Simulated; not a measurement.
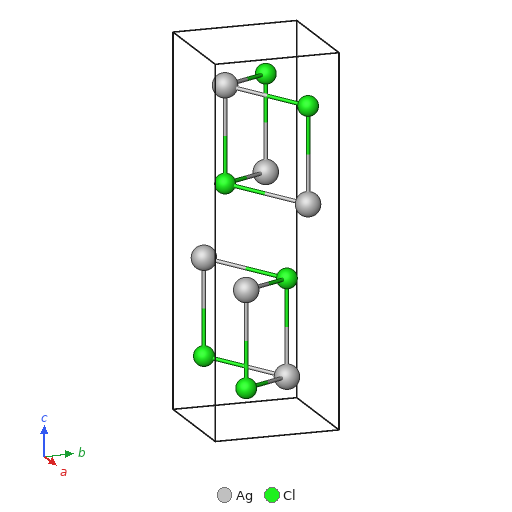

System: AgCl, space group Cmcm (No. 63). The picture shows the cell.

Structure:
```yaml
crystal:
  lattice:
    - [-3.78617, 0.00000, 0.00000]
    - [0.00000, 0.00000, 3.89371]
    - [0.00000, 11.62244, 0.00000]
  atoms:
    - { symbol: Ag, position: [0.00000, 0.75000, 0.60605] }
    - { symbol: Ag, position: [0.50000, 0.75000, 0.10605] }
    - { symbol: Ag, position: [0.00000, 0.25000, 0.39395] }
    - { symbol: Ag, position: [0.50000, 0.25000, 0.89395] }
    - { symbol: Cl, position: [0.00000, 0.25000, 0.13352] }
    - { symbol: Cl, position: [0.50000, 0.25000, 0.63352] }
    - { symbol: Cl, position: [0.00000, 0.75000, 0.86648] }
    - { symbol: Cl, position: [0.50000, 0.75000, 0.36648] }
```

Displacement pattern for amplitude 1 (x, y, z for each atom, in the order of the cell):
| atom | x | y | z |
| --- | --- | --- | --- |
| Ag1 | −0.28 | 0.00 | 0.00 |
| Ag2 | −0.28 | 0.00 | 0.00 |
| Ag3 | 0.28 | 0.00 | 0.00 |
| Ag4 | 0.28 | 0.00 | 0.00 |
| Cl5 | 1.00 | 0.00 | 0.00 |
| Cl6 | 1.00 | 0.00 | 0.00 |
| Cl7 | −1.00 | 0.00 | 0.00 |
| Cl8 | −1.00 | 0.00 | 0.00 |

Computed with an electronic-structure code: a normal mode of the cell frozen into a crystal at growing amplitude, by plane-wave density functional theory with PAW datasets, free energies less that of the undisturbed cell, pressure positive in compression; scalar-relativistic. Level: PBE, no spin polarisation.

| setting | value |
| --- | --- |
| wave cutoff | 420 eV |
| k mesh | 10×10×4 |
| occupations | Gaussian |
| smearing width | 0.05 eV |
| k shift | (0, 0, 0) (mesh steps) |
| start | relaxed |

What does the calculation give for the energy change, force along the mode, pressure and gap on the k mesh against mode amplitude? The mode amplitude takes the values −0.20, −0.10, 0.00, 0.05, 0.15 Å.

The energy rises on both sides of the starting structure, which is therefore a minimum along this path. The energy change is 217.2 meV/cell at mode amplitude −0.20 Å and 120.5 meV/cell at 0.15 Å; the lowest computed point is at mode amplitude 0.00 Å (0.0 meV/cell), and no other minimum shows among the points. The force along the mode falls from 2.24 eV/Å at mode amplitude −0.20 Å to −1.64 eV/Å at 0.15 Å, and changes sign near 0.00 Å. The pressure goes from 1.454 GPa at mode amplitude −0.20 Å to 0.816 GPa at 0.15 Å, not monotonically, with a low of −0.002 GPa at 0.00 Å. The gap on the k mesh stays open and runs from 0.380 eV at mode amplitude −0.20 Å to 0.387 eV at 0.15 Å, with its largest value, 0.421 eV, at 0.00 Å.

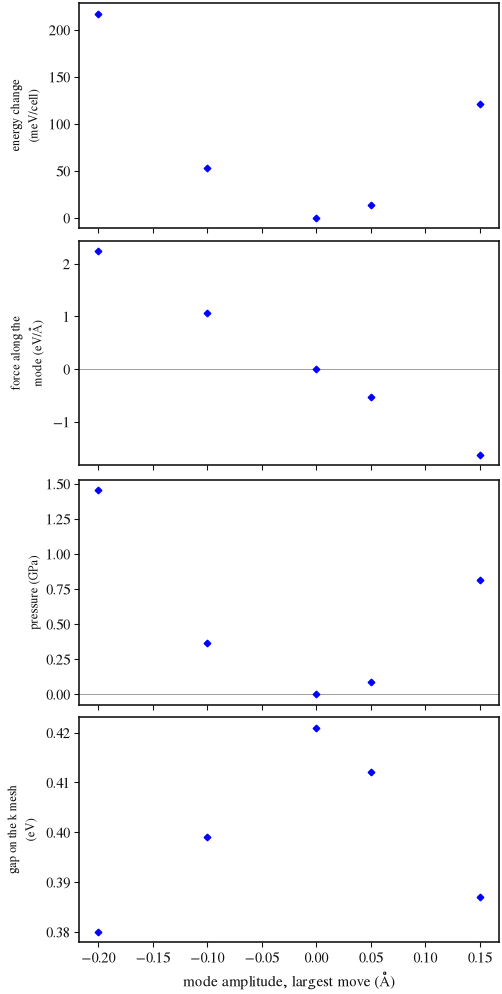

Timing: 5 of the runs behind this (PBE single point; inputs of 8 atoms) took 30 to 35 s of wall time each (median 33 s), on 2 threads of Arm Neoverse V2. Launch command: `dft run input.yaml --threads 2 --pin off --max-ram 5120MiB --backend cpu --events-out ev --progress --plain --runs-dir out`. The hosts were shared, and the program was a development build.
